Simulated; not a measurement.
**RbYS2: a sublattice displacement scan**

Method: DFT LDA, scalar-relativistic, plane waves, PAW.

## (1) Starting point

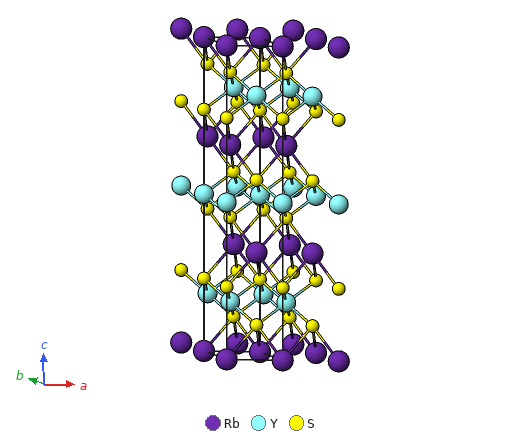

Start, viewed slightly off an axis; rubidium purple, yttrium light teal, sulfur yellow. 2×2×1 cells are drawn. Atoms on the faces are drawn again on the opposite ones. The cell drawn here is the conventional one, which holds 3 of the cells typed in the input.

Structure file:

```cif
data_structure
_symmetry_space_group_name_H-M 'P 1'
_symmetry_Int_Tables_number 1
_cell_length_a 7.9591
_cell_length_b 7.9591
_cell_length_c 7.9591
_cell_angle_alpha 29.437
_cell_angle_beta 29.437
_cell_angle_gamma 29.437
_cell_volume 107.79
loop_
_atom_site_label
_atom_site_type_symbol
_atom_site_fract_x
_atom_site_fract_y
_atom_site_fract_z
_atom_site_occupancy
Rb1 Rb 0.00000 0.00000 0.00000 1
Y1 Y 0.50000 0.50000 0.50000 1
S1 S 0.23090 0.23090 0.23090 1
S2 S 0.76910 0.76910 0.76910 1
```

Source of the structure: the Crystallography Open Database.

## (2) Probe: one point on a coarse mesh

input.yaml reads:

```yaml
crystal:
  lattice:
    - [2.0222014846, 1.1675185715, 7.6089]
    - [-2.0222014846, 1.1675185715, 7.6089]
    - [0.0, -2.3350371429, 7.6089]
  atoms:
    - { symbol: Rb, position: [0.0, 0.0, 0.0] }
    - { symbol: "Y", position: [0.5, 0.5, 0.5] }
    - { symbol: S, position: [0.2309, 0.2309, 0.2309] }
    - { symbol: S, position: [0.7691, 0.7691, 0.7691] }
basis:
  ecutwfc: 420
kpoints:
  mp_grid: { grid: [6, 6, 6] }
hamiltonian:
  xc: lda
scf:
  occupations: { method: gaussian, width: 0.1 }
output:
  forces: true
  stress: true
  eigenvalues: true
```

Command:

```sh
dft run input.yaml --threads 1 --pin off --max-ram 1228MiB --backend cpu --events-out ev --progress --plain --runs-dir out
```

**Question.** How long does this run take on 1 thread of an Arm CPU, shared host, and how much memory does it need?

About 4.7 s, with a peak of 0.36 GiB.
